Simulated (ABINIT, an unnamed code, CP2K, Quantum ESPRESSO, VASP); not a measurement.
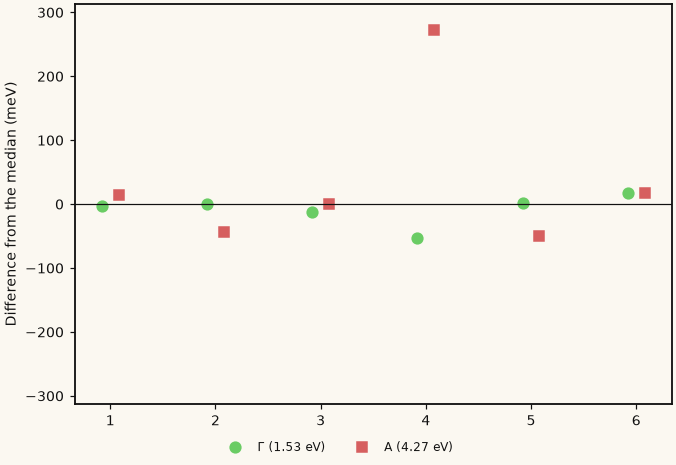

Lowest conduction level at each named k point, counted from the valence-band top at A, for La$_{2}$O$_{3}$, space group P-62m, 5 atoms in the cell; a = 6.267 Å, c = 3.300 Å (hexagonal axes). Six runs by five programs used PBE (no spin polarisation, no spin-orbit coupling) on the same cell and 5×5×8 k mesh. The plot shows each result less the median of the plane-wave and all-electron runs, which the legend gives.

The programs are ABINIT, the unnamed code, unnamed-code LAPW, CP2K, Quantum ESPRESSO and VASP. Which number lies farthest out, and which program is it likely to be?

Number 4, off by +272 meV at A; it is CP2K (local basis). The numbers: 1 Quantum ESPRESSO; 2 unnamed-code LAPW; 3 ABINIT; 4 CP2K; 5 the unnamed code; 6 VASP.

The plane-wave and all-electron programs (unnamed code, unnamed-code LAPW, VASP, ABINIT and Quantum ESPRESSO) agree within 68 meV at these points. CP2K departs by up to +272 meV (at A).

| program | kind | valence electrons | Γ (eV) | A (eV) |
| --- | --- | --- | --- | --- |
| Quantum ESPRESSO | plane waves | 40 | 1.525 | 4.281 |
| unnamed-code LAPW | all-electron | – | 1.528 | 4.224 |
| ABINIT | plane waves | 40 | 1.516 | 4.267 |
| CP2K | local basis | 40 | 1.475 | 4.539 |
| unnamed code | plane waves | 40 | 1.530 | 4.217 |
| VASP | plane waves | 40 | 1.545 | 4.284 |

Settings. SSSP 1.3 efficiency PBE, 748 eV cutoff, Fermi-Dirac smearing of 0.05 eV (Quantum ESPRESSO 7.5). all-electron LAPW, Fermi-Dirac smearing of 0.05 eV (unnamed code). JTH PAW PBE v2.0, 626 eV cutoff, Fermi-Dirac smearing of 0.05 eV (ABINIT 10.8.3 (patched build)). GTH_POTENTIALS La GTH-PBE-q11; POTENTIAL_UZH O GTH-PBE-q6; TZVP-MOLOPT-SR-GTH, TZVP-MOLOPT-PBE-GTH basis, Fermi-Dirac smearing of 0.05 eV (CP2K 2026.2). Unnamed-code PAW, 420 eV cutoff, Fermi-Dirac smearing of 0.05 eV (unnamed code). VASP PAW PBE potentials, release 64 (La, O), 520 eV cutoff, Fermi-Dirac smearing of 0.05 eV (VASP).

Spin-orbit coupling is left out, which matters for La. Semilocal functionals put the empty 4f levels of La too low. LDA, GGA and most meta-GGA functionals understate gaps. The usual form of La2O3 is the A type (P-3m1). CP2K: the basis of atomic orbitals isn't converged, which shifts gaps and empty levels.

Wall-clock times with 5 atoms in the input: PBE single point in the unnamed code (2 runs), 8.3 to 17 s each on 2 to 4 threads. They ran on various Arm Neoverse and Intel Xeon processors. The hosts were shared, so the times are rough. The unnamed code was a development build.
